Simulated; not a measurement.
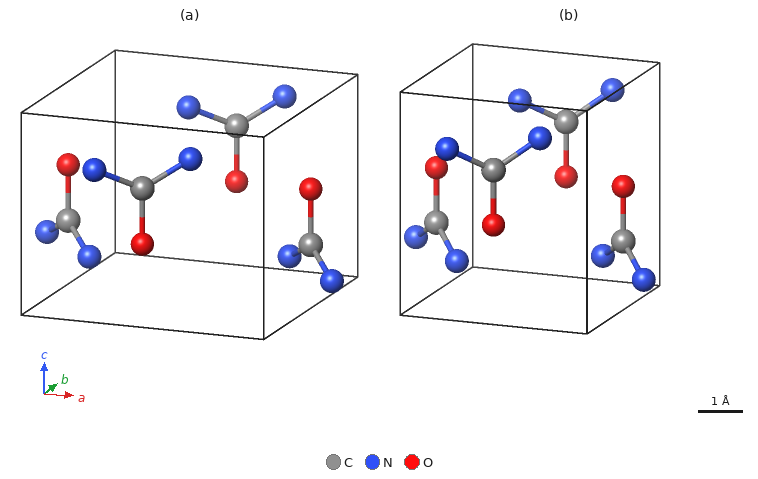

The structure of a crystal of CN2O (set up in P-42_1m) before (left) and after (right) a relaxation, at one scale.

Style: ball-and-stick. Shown: the cell of the calculation, slightly off an axis.

Computed with an electronic-structure code, DFT PBE+D3(BJ), scalar-relativistic, plane waves, PAW. (plane-wave cutoff 420 eV; k-point mesh 6 × 6 × 8; occupations gaussian; smearing width 0.02 eV; collinear spin; cell and atoms relaxed; force threshold 0.005 eV/Å; at most 80 steps)

**Summarise the run.**

The run was cut off at its time limit before the relaxation converged, so the last structure is only a point on the way. The energy falls by 50.4 meV per atom in 15 accepted moves (18 points after the start). The largest force component goes from 0.46 to 0.77 eV/Å. The pressure goes from −0.98 to 0.16 GPa. The line search rejected the trial steps at points 8, 10 of the run, counted from 0. The SCF was repeated once at an unchanged geometry on a basis and grid sized afresh for the cell, which shifted the energy by 2.8 meV per atom at most. The largest moves relative to the cell, 0.24 Å, are those of N atoms. Largest moves by element: N 0.24 Å, O 0.19 Å, C 0.03 Å. Cell: a = b 5.935 → 4.574 Å (−22.9 %), c 4.778 → 5.265 Å (+10.2 %). Volume −34.6 %. Near-neighbour distances that change, for instance: C–O 1.316 → 1.295 Å, C–N 1.323 → 1.315 Å. Bond angles that change, for instance: N–C–N 129.6° → 123.1°, N–C–O 115.2° → 118.5°. The space group stays P-42_1m (No. 113). The program noted that the starting moments weren't kept. Cost: 9.2 min on 2 threads of Arm Neoverse V2 (shared host), peak memory 0.64 GiB.
